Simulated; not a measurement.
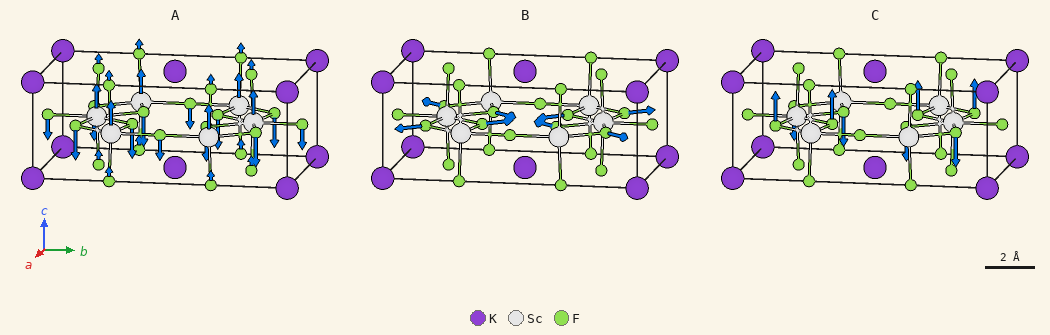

Modes of a crystal of KSc₂F₇, space group Cmmm (No. 65), at the zone centre. The blue arrows give the relative displacements of the atoms. The picture is a ball-and-stick view of the conventional cell (2 times the calculation's cell), seen slightly off an axis. Lengths and directions refer to the drawn axes. Only the shorter bonds are drawn.

Method: DFT PBE, scalar-relativistic, plane waves, PAW.

Frequencies are those without the non-analytic (LO–TO) term.

### Which are infrared-active and which Raman-active?

A is B₁u, infrared-active by symmetry (239 cm⁻¹). B is A_g, Raman-active by symmetry (463 cm⁻¹). C is A_u, silent by symmetry (neither infrared- nor Raman-active) (170 cm⁻¹). The crystal has a centre of inversion, so no mode is both.

The PBE phonon run behind this took 72 s of wall time on 2 threads of Intel Xeon 6975P-C (Granite Rapids), with a peak memory of 0.66 GiB. The host was shared with other jobs. The program was a development build.
